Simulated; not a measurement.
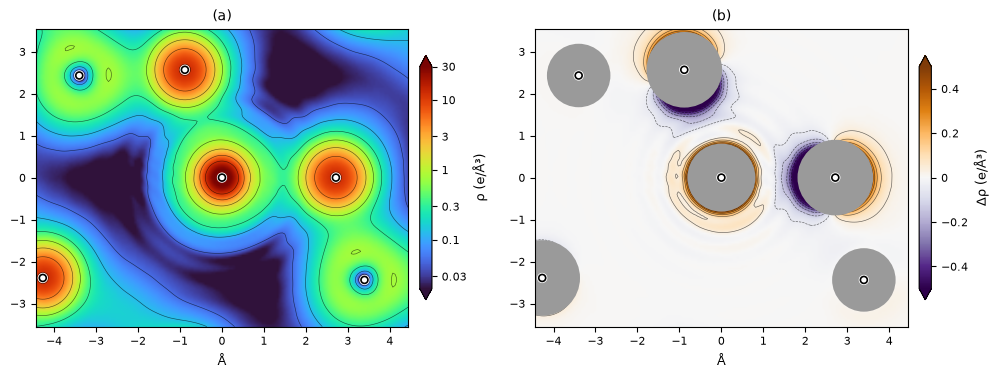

A point defect in InP, in a 48-site supercell (relaxed): (a) valence pseudo-density and (b) its difference from the perfect crystal, on a plane through the defect site (centre) and two of its neighbours; periodic copies of the defect may show near the edges. Circles mark nuclei; grey discs cover the cores in (b).

Host space group P6_3mc; k mesh 1×1×1 (Γ alone, too coarse to place levels well against the band edges), Gaussian smearing of 0.05 eV; spin-polarised. The host cell comes from a database of computed structures, not from a measurement. The defect started at one place with small seeded moments; other sites and spin states weren't tried.

Method: DFT PBE, scalar-relativistic, plane waves, PAW.

**Which defect is it: interstitial H, Se on a phosphorus site or an indium vacancy?**

Se on a phosphorus site: the site holds an atom whose density differs from that of its host twins. Counted by group (filled d shells left out), the cell holds 1 valence electron more than the perfect one, and no moment. The electron count is odd, yet no moment remains: both spins share partly filled bands (by smearing, or filled at some k-points only), which isn't shown to be the ground state.

Timing: 3 timed runs behind this (inputs of 48 atoms) took 7.4 s to 2.6 min of wall time each, on 8 threads of AMD EPYC 7R43 (Zen 3). Launch command: `dft run input.yaml --threads 8 --pin off --max-ram 16384MiB --backend cpu --events-out ev --progress --plain --runs-dir out`. The machines were shared with other jobs. The program was a development build.
